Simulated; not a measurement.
**Ir: geometry relaxation (part 2 of 2)**

Ir (4 atoms in the cell); DFT PBE, scalar-relativistic, plane waves, PAW, spin-polarised; cutoff 420 eV, 1×1×13 k-mesh, Gaussian smearing of 0.05 eV, collinear spins. The structure derives from an entry of the Crystallography Open Database. It belongs to a series of runs on one base structure; here: ladder chain of atoms.

Geometry of the input (Å; fractional positions):
```
11.6000  0.0000  0.0000
0.0000  9.3000  0.0000
0.0000  0.0000  4.9265
Ir 0.3885  0.5000  0.0000
Ir 0.3885  0.5000  0.5000
Ir 0.6115  0.5000  0.0000
Ir 0.6115  0.5000  0.5000
```

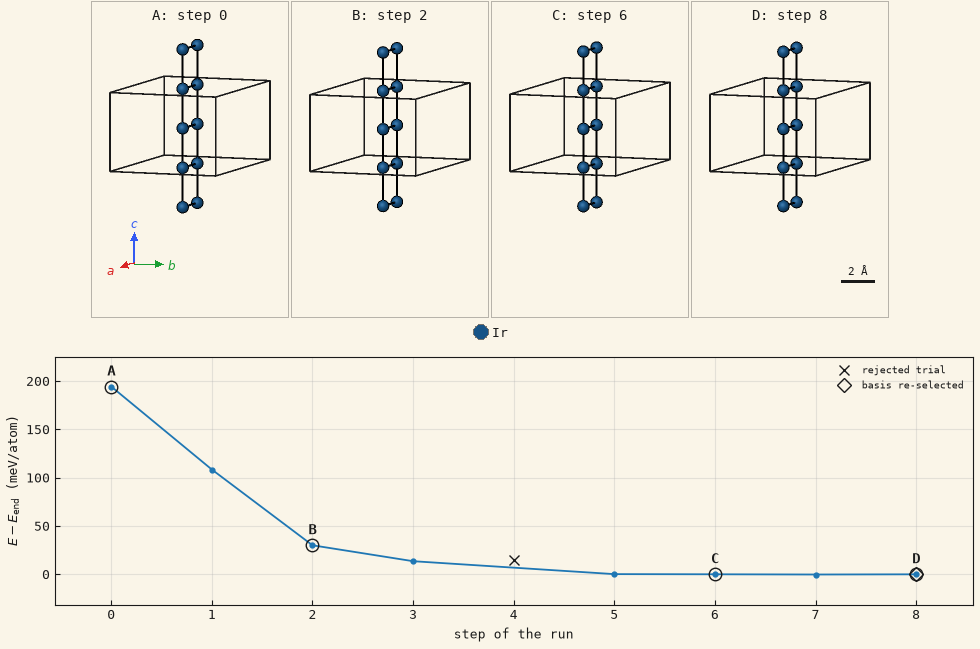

*Frames of the relaxation (ball-and-stick view of the cell of the calculation, with the vacuum cut short, with bonded neighbours outside it, seen slightly off an axis) above the curves, on which the letters mark them (the first geometry is step 0 here and step 1 in the log).*

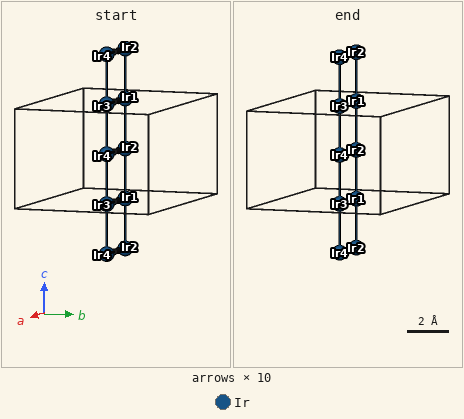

*Before (left) and after (right) the relaxation, at one scale (ball-and-stick view of the cell of the calculation, with the vacuum cut short, with bonded neighbours outside it, seen slightly off an axis). The black arrows give the displacements (without the part carried along by the change of the cell), magnified 10 times.*

The largest moves relative to the cell, 0.13 Å, are those of Ir1, Ir2, Ir3 and Ir4. Along the periodic axis the drawn cell goes c 4.927 → 4.818 Å (−2.2 %). Distances before and after: Ir1–Ir3 2.586 → 2.329 Å, Ir1–Ir2 2.463 → 2.409 Å. Over 7 geometry steps the energy falls by 195 meV per atom. Largest force component: 2.1 eV/Å at the start, 0.0021 eV/Å at the end. The line search rejected the trial step at point 4 (counted from 0) and went back. A last SCF at the same geometry on a re-selected plane-wave basis shifts the energy by +0.2 meV per atom. (Atoms are counted from 1 in the order of the input.)

```
basis re-selected at this cell: Δ(F+E_penalty+E_count) = +8.157e-4 eV, ΔP = +0.002 GPa vs the last step (what re-selecting the basis moved, of the pressure what is left beyond the Pulay correction that the steps carried, after the strain that the cell walked since its last selection, with what the two solves' SCF thresholds leave and, on support functions, any second-order correction that the steps lacked; it is no measure of the basis error at this ecutwfc). This SCF's stress stands 1.36e-3 GPa from its target on what of the cell is left free (relax.cell.stress_tol is 3.00e-2 GPa) and its largest allowed force component is 2.14e-3 eV/Å (relax.f_tol is 1.00e-2 eV/Å): within both
WARN: The output density's exchange-correlation potential varies sharply where the density is thin. Do not read a vacuum level from v_tot or v_xc, or from such a field of the output density. On a cell that repeats whose density bears no net charge and no dipole along the vacuum's axis use v_es (v_loc + v_h of the components); under efield.dipole_correction with no amplitude use v_es + v_field, which holds any external_charges[].barrier, or the levels of the report's work_function block, which leave it out; under a non-zero efield.amplitude the vacuum is tilted and has no level; on a cell that repeats and bears such a dipole with no correction it is tilted too, and efield.dipole_correction with no amplitude gives each side of its ramp a level where efield: is served; in a cell that repeats whose density bears a net charge (total_charge, or a fill off its count) it is curved and has none; of a slab under crystal.periodic whose density bears no net charge use v_es, which has a level on each side, short of where the two are joined; of another it falls or rises all the way out and has none; of a slab beside external_charges read slab_vacuum_level instead, which it has where they leave it neutral. The grid or the basis barely resolves most such structure, and the values can differ between equally converged runs; as a rule a tighter scf.convergence.dr2_threshold does not remove it. Where the density itself ripples (under the LDA too) a higher basis.ecutwfc lessens it. The files hold the spikes' plane waves up to the density's cutoff. Files: v_tot_of_output_density and the like, and their columns of v_z.tsv (output.write_potential); v_xc_of_output_density and the like, and their columns of v_comp_z.tsv (output.write_potential_components). Measured: with its Gaussian average of σ = 0.25 Å subtracted twice, the exchange-correlation potential is over 0.1 eV at 6636 of the grid points where the equally averaged density (valence and model cores) is under 1e-3 e/Å³, and 1.56 eV at the most among them, at an averaged density of 2.3e-5 e/Å³. The input density's (outcome.potential() and, of a run that writes arrays, v_tot and v_xc) is over 0.1 eV, so measured, at 6652 points of its own thin density, 1.56 eV at the most. See output.write_potential in the manual, Limitations
an SCF from antiferromagnetic starting moments (-1.50, 1.50, -1.50, 1.50 Bohr magnetons, atom by atom) was not made, so that it is not known whether that order lies lower: the deck asks for what bars it, or types moments that do (magnetization.spin_polarized, in the input reference, names some of the keys), or the run goes by scf.lower_state_search: light, the default, which as a rule tries one only behind a close that has lost an order of both signs, or on which an open d or half-filled 4f shell of a PAW file has lost a moment that was set nearer to Hund's than to what is left; or, under a Hubbard U, one that names an f shell that the input leaves bare beside given moments, or a larger moment for a shell of low spin that is given one. standard, with a start from the atoms, tries one behind each close (in a relaxation, ahead of its steps or at their end). To set out from that order, type those moments (crystal.atoms[].spin; where shells were raised to Hund's moment, beside crystal.symmetry.detect: false) under scf.lower_state_search: light. The bands of the close that named these starting moments, or of the one ahead of a search that led to it (under cold or Methfessel-Paxton smearing those of the Gaussian ahead of it) read a cost of +6.32 meV for the turn to them, carried on from a small turn (+6.32 by the pairs of d shells alone)
SCF converged after 7 iterations
Magnetization: 2.2692 μB (35.1346 up, 32.8654 down)
Absolute magnetization: 2.3281 μB (∫|ρ↑−ρ↓|, with the PAW one-centre terms)
Spin contamination: 0.0062 ħ² per cell (⟨S²⟩ above its minimum at these occupations)
Per-site moments (μB) at R_I (Å): [(0.38409953101399047, 0.9607488350639064), (0.38409953101399047, 0.9607488350639064), (0.38409953101399025, 0.9607488350639064), (0.38409953101399025, 0.9607488350639064)]
Free energy (F): -47730.398113 eV
Harris-Foulkes:  -47730.398113 eV  (|F-HF|=7.28e-12)
Internal energy: -47730.390037 eV  (E = F + TS)
E sigma→0 (E₀):  -47730.394075 eV
Entropy (-TS):   -0.008075 eV (-2.019 meV/atom)
Fermi energy:    -2.099508 eV
--- Per-component energies (eV) ---
  E_band       = -2143.531475
  E_kinetic    = 2476.743733
  E_local      = -26609.222448  (includes V_loc(G=0)·N_el)
  E_nonlocal   = 304.557666
  E_hartree    = 11899.210429
  E_xc         = -1058.099054
  E_vxc        = -1181.066663  (∫ρ·V_xc dr)
  E_paw        = -36897.118254  (= ΣΔE_a)
  E_vpaw       = -932.964772  (= ΣTr[D̂ρ^β])
  E_aug_tail   = 0.000247  (compensation charges beyond the density's cutoff)
  E_ewald      = 2153.537643
  E_smearing   = -0.008075  (= −TS)
  E_closure    = -0.000000  (closes the sum)
  Σ components = -47730.398113   (vs F -47730.398113, Δ=0.00e0)
--- Forces (eV/Å), atoms counted from 1 ---
  atom   1  Ir    -0.00213660     0.00000000     0.00000000
  atom   2  Ir    -0.00213660     0.00000000     0.00000000
  atom   3  Ir     0.00213660    -0.00000000    -0.00000000
  atom   4  Ir     0.00213660    -0.00000000    -0.00000000
  max |Σ_I F_I| component: 2.02e-28 eV/Å
--- Stress (GPa, compression-positive) ---
        0.013846      -0.000000      -0.000000
       -0.000000      -0.007401       0.000000
       -0.000000       0.000000      -0.001357
  P = ⅓ Tr σ = 0.0017 GPa (0.017 kbar)
--- Band table (eV; the first three rows and the last of 14) ---
  k-point 0 ↑: bands = ["-94.1776", "-94.0982", "-94.0717", "-93.9939", "-51.8360", "-51.7210", "-51.6994", "-51.5433", "-50.8572", "-50.8066", "-50.7561", "-50.7131", "-50.6786", "-50.6172", "-50.5144", "-50.4302", "-9.2208", "-8.2217", "-8.1649", "-7.3147", "-6.4390", "-5.9219", "-5.8739", "-5.6432", "-4.8803", "-4.6213", "-4.5878", "-3.5060", "-2.9802", "-2.6906", "-2.4826", "-2.3830", "-2.1647", "-1.9163", "-1.1524", "-0.7928", "-0.2950", "-0.0695", "-0.0616", "0.1707", "1.2723", "2.6524", "3.0689", "3.7518", "3.9981"]
  k-point 1 ↑: bands = ["-94.1760", "-94.0967", "-94.0732", "-93.9955", "-51.8179", "-51.7033", "-51.6971", "-51.5456", "-50.8551", "-50.8047", "-50.7541", "-50.7152", "-50.6805", "-50.6192", "-50.5348", "-50.4501", "-9.1236", "-8.1203", "-8.1203", "-7.2969", "-6.3946", "-5.9399", "-5.8590", "-5.5975", "-4.8429", "-4.6063", "-4.6009", "-3.4877", "-2.9721", "-2.7298", "-2.6715", "-2.3878", "-2.1873", "-1.9305", "-1.4072", "-0.9181", "-0.3367", "-0.1275", "0.1500", "0.3263", "0.9604", "2.7391", "3.1144", "3.7986", "4.0357"]
  k-point 2 ↑: bands = ["-94.1715", "-94.0923", "-94.0778", "-94.0000", "-51.7647", "-51.6906", "-51.6511", "-51.5523", "-50.8490", "-50.7994", "-50.7482", "-50.7214", "-50.6860", "-50.6252", "-50.5948", "-50.5085", "-8.8365", "-7.9888", "-7.8185", "-7.2434", "-6.2631", "-5.9915", "-5.8149", "-5.4612", "-4.7327", "-4.6594", "-4.5406", "-3.4337", "-3.1327", "-2.9514", "-2.8422", "-2.4105", "-2.2540", "-1.9719", "-1.9189", "-1.2499", "-0.4438", "-0.3341", "0.1584", "0.5650", "0.6967", "2.8841", "2.9682", "3.2481", "3.9385"]
  k-point 6 ↓: bands = ["-93.8990", "-93.8862", "-93.8203", "-93.8077", "-51.3060", "-51.2873", "-51.1109", "-51.0085", "-50.9518", "-50.8528", "-50.4178", "-50.4167", "-50.4012", "-50.4002", "-50.3180", "-50.3011", "-6.8853", "-6.8844", "-5.9288", "-5.8634", "-5.0991", "-5.0715", "-4.8360", "-4.7300", "-4.3722", "-4.1988", "-3.9730", "-3.9351", "-3.8760", "-3.5162", "-3.3921", "-3.2872", "-2.9219", "-2.8626", "-2.3770", "-2.1974", "-1.9172", "-1.8351", "-0.0770", "0.1785", "2.6266", "2.9090", "3.1721", "3.4697", "4.5913"]
--- Relaxed structure (8 steps of the walk, 7 accepted, 1 SCFs on fresh bases) ---
  F+E_penalty+E_count = -47730.39811251 eV   max|allowed force component| = 2.137e-3 eV/Å   (the final SCF, on the basis selected at the relaxed cell)
  cell:  # Å, volume = 519.8084 Å³
    - [11.6, 1.965704838269198e-139, -3.3848133344455932e-112]
    - [1.5759530168882365e-139, 9.3, -1.1157911997534797e-139]
    - [-1.4375381377955405e-112, -5.910750458324294e-140, 4.818394836804239]
  atoms:
    - { symbol: Ir, position: [0.39960827219812883, 0.5, -8.204110182832056e-34] }
    - { symbol: Ir, position: [0.39960827219812883, 0.5, 0.5] }
    - { symbol: Ir, position: [0.600391727801871, 0.5, 1.0158754983615395e-33] }
    - { symbol: Ir, position: [0.600391727801871, 0.5, 0.5] }
--- Löwdin populations: 4 sites ---
  site symbol       q [e]    m [muB]
     0     Ir     16.9110     0.5641
     1     Ir     16.9110     0.5641
     2     Ir     16.9110     0.5641
     3     Ir     16.9110     0.5641
  spilling = 0.005236 (of n_electrons = 68.000000)
```

File populations.tsv:
```
# site	symbol	l	j	q_up	q_dn
# orbitals = lowdin
# n_electrons = 68.000000
# spilling = 0.005236
0	Ir	0_5S	-	0.995454	0.995236
0	Ir	0_6S	-	0.612172	0.544610
0	Ir	1_5P	-	2.995898	2.994311
0	Ir	2_5D	-	4.134035	3.639280
1	Ir	0_5S	-	0.995454	0.995236
1	Ir	0_6S	-	0.612172	0.544610
1	Ir	1_5P	-	2.995898	2.994311
1	Ir	2_5D	-	4.134035	3.639280
2	Ir	0_5S	-	0.995454	0.995236
2	Ir	0_6S	-	0.612172	0.544610
2	Ir	1_5P	-	2.995898	2.994311
2	Ir	2_5D	-	4.134035	3.639280
3	Ir	0_5S	-	0.995454	0.995236
3	Ir	0_6S	-	0.612172	0.544610
3	Ir	1_5P	-	2.995898	2.994311
3	Ir	2_5D	-	4.134035	3.639280
```

Trajectory as extended XYZ (Å, eV, eV/Å), 9 frames, from step=1 to step=9:
```
4
Lattice="11.6000 0.0000 0.0000 0.0000 9.3000 0.0000 0.0000 0.0000 4.9265" Properties=species:S:1:pos:R:3:forces:R:3 step=1 energy=-47729.62075 pressure_GPa=-2.44
Ir    4.5068    4.6500    0.0000    2.0724   0.0000   0.0000
Ir    4.5068    4.6500    2.4633    2.0724   0.0000   0.0000
Ir    7.0932    4.6500    0.0000   -2.0724   0.0000   0.0000
Ir    7.0932    4.6500    2.4633   -2.0724   0.0000   0.0000
4
Lattice="11.6000 0.0000 0.0000 0.0000 9.3000 0.0000 0.0000 0.0000 4.7645" Properties=species:S:1:pos:R:3:forces:R:3 step=2 energy=-47729.96434 pressure_GPa=2.29
Ir    4.7018    4.6500    0.0000   -3.2049   0.0000   0.0000
Ir    4.7018    4.6500    2.3822   -3.2049   0.0000   0.0000
Ir    6.8982    4.6500    0.0000    3.2049   0.0000   0.0000
Ir    6.8982    4.6500    2.3822    3.2049   0.0000   0.0000
4
Lattice="11.6000 0.0000 0.0000 0.0000 9.3000 0.0000 0.0000 0.0000 4.7948" Properties=species:S:1:pos:R:3:forces:R:3 step=3 energy=-47730.27789 pressure_GPa=-0.73
Ir    4.5768    4.6500    0.0000    0.8037   0.0000   0.0000
Ir    4.5768    4.6500    2.3974    0.8037   0.0000   0.0000
Ir    7.0232    4.6500    0.0000   -0.8037   0.0000   0.0000
Ir    7.0232    4.6500    2.3974   -0.8037   0.0000   0.0000
4
Lattice="11.6000 0.0000 0.0000 0.0000 9.3000 0.0000 0.0000 0.0000 4.7812" Properties=species:S:1:pos:R:3:forces:R:3 step=4 energy=-47730.34381 pressure_GPa=-0.31
Ir    4.6011    4.6500    0.0000    0.5441   0.0000   0.0000
Ir    4.6011    4.6500    2.3906    0.5441   0.0000   0.0000
Ir    6.9989    4.6500    0.0000   -0.5441   0.0000   0.0000
Ir    6.9989    4.6500    2.3906   -0.5441   0.0000   0.0000
4
Lattice="11.6000 0.0000 0.0000 0.0000 9.3000 0.0000 0.0000 0.0000 4.7955" Properties=species:S:1:pos:R:3:forces:R:3 step=5 energy=-47730.34002 pressure_GPa=0.80 accepted=F
Ir    4.6610    4.6500    0.0000   -1.0582   0.0000   0.0000
Ir    4.6610    4.6500    2.3978   -1.0582   0.0000   0.0000
Ir    6.9390    4.6500    0.0000    1.0582   0.0000   0.0000
Ir    6.9390    4.6500    2.3978    1.0582   0.0000   0.0000
4
Lattice="11.6000 0.0000 0.0000 0.0000 9.3000 0.0000 0.0000 0.0000 4.8055" Properties=species:S:1:pos:R:3:forces:R:3 step=6 energy=-47730.39734 pressure_GPa=0.01
Ir    4.6311    4.6500    0.0000    0.1132   0.0000   0.0000
Ir    4.6311    4.6500    2.4028    0.1132   0.0000   0.0000
Ir    6.9689    4.6500    0.0000   -0.1132   0.0000   0.0000
Ir    6.9689    4.6500    2.4028   -0.1132   0.0000   0.0000
4
Lattice="11.6000 0.0000 0.0000 0.0000 9.3000 0.0000 0.0000 0.0000 4.8280" Properties=species:S:1:pos:R:3:forces:R:3 step=7 energy=-47730.39800 pressure_GPa=-0.01
Ir    4.6383    4.6500    0.0000   -0.0706   0.0000   0.0000
Ir    4.6383    4.6500    2.4140   -0.0706   0.0000   0.0000
Ir    6.9617    4.6500    0.0000    0.0706   0.0000   0.0000
Ir    6.9617    4.6500    2.4140    0.0706   0.0000   0.0000
4
Lattice="11.6000 0.0000 0.0000 0.0000 9.3000 0.0000 0.0000 0.0000 4.8184" Properties=species:S:1:pos:R:3:forces:R:3 step=8 energy=-47730.39893 pressure_GPa=0.00
Ir    4.6355    4.6500    0.0000   -0.0022   0.0000   0.0000
Ir    4.6355    4.6500    2.4092   -0.0022   0.0000   0.0000
Ir    6.9645    4.6500    0.0000    0.0022   0.0000   0.0000
Ir    6.9645    4.6500    2.4092    0.0022   0.0000   0.0000
4
Lattice="11.6000 0.0000 0.0000 0.0000 9.3000 0.0000 0.0000 0.0000 4.8184" Properties=species:S:1:pos:R:3:forces:R:3 step=9 energy=-47730.39811 pressure_GPa=0.00
Ir    4.6355    4.6500    0.0000   -0.0021   0.0000   0.0000
Ir    4.6355    4.6500    2.4092   -0.0021   0.0000   0.0000
Ir    6.9645    4.6500    0.0000    0.0021   0.0000   0.0000
Ir    6.9645    4.6500    2.4092    0.0021   0.0000   0.0000
```

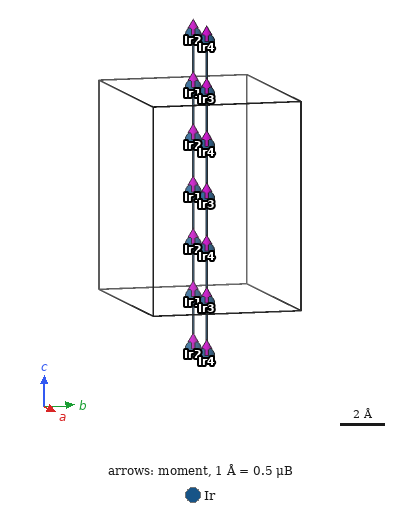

*Magnetic moments of the sites as pink arrows (ball-and-stick view of the 2 repeat of the cell, with the vacuum cut short, seen slightly off an axis; bonded neighbours outside the cell are drawn too; atoms are numbered from 1 in the order of the input); small moments hardly show. The run is collinear, so the axis drawn is arbitrary.*

Site moments: all 4 Ir atoms (0.38 μB). They are counted near the atoms and needn't add up to the moment of the cell.

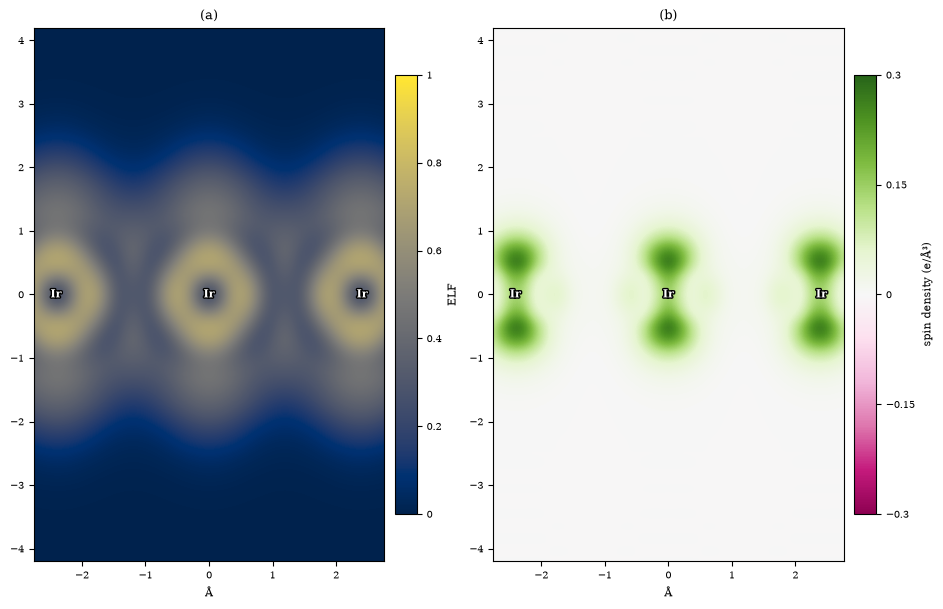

*(a) ELF; (b) spin density on the (100) plane of the calculation cell, a cut from vacuum to vacuum.*

The section cuts through Ir sites. Ir–Ir (2.41 Å): the ELF is about 0.30 at the midpoint; no localised pair between them. The strong features right at Ir lie inside the PAW spheres (semicore, d or f shells) and say nothing about bonding. The cell of the calculation (4 atoms) carries 2.3 μB net. The plotted fields are those of the smooth pseudo-waves, so they aren't physical inside the PAW spheres.

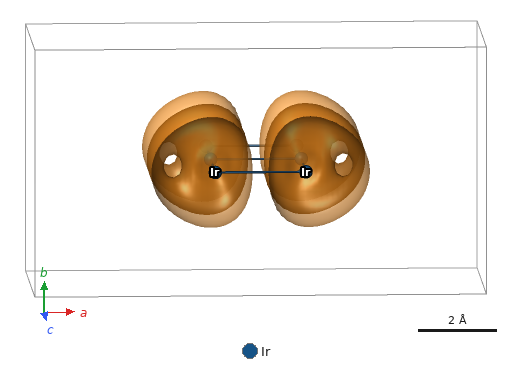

*Isosurface of the spin density (up minus down) at +0.015 e/Å³ (orange), seen from the side, at a tilt. Sticks mark near contacts.*

The cell of the calculation (4 atoms) carries 2.3 μB net.

Run time: the PBE cell relaxation behind this (4 atoms in its input) took 2 min of wall time on 2 threads of Arm Neoverse V1, with a peak memory of 0.85 GiB. The command was `dft run input.yaml --threads 2 --pin off --max-ram 5120MiB --backend cpu --events-out ev --progress --plain --runs-dir out`. The host was shared with other jobs. The program was a development build.
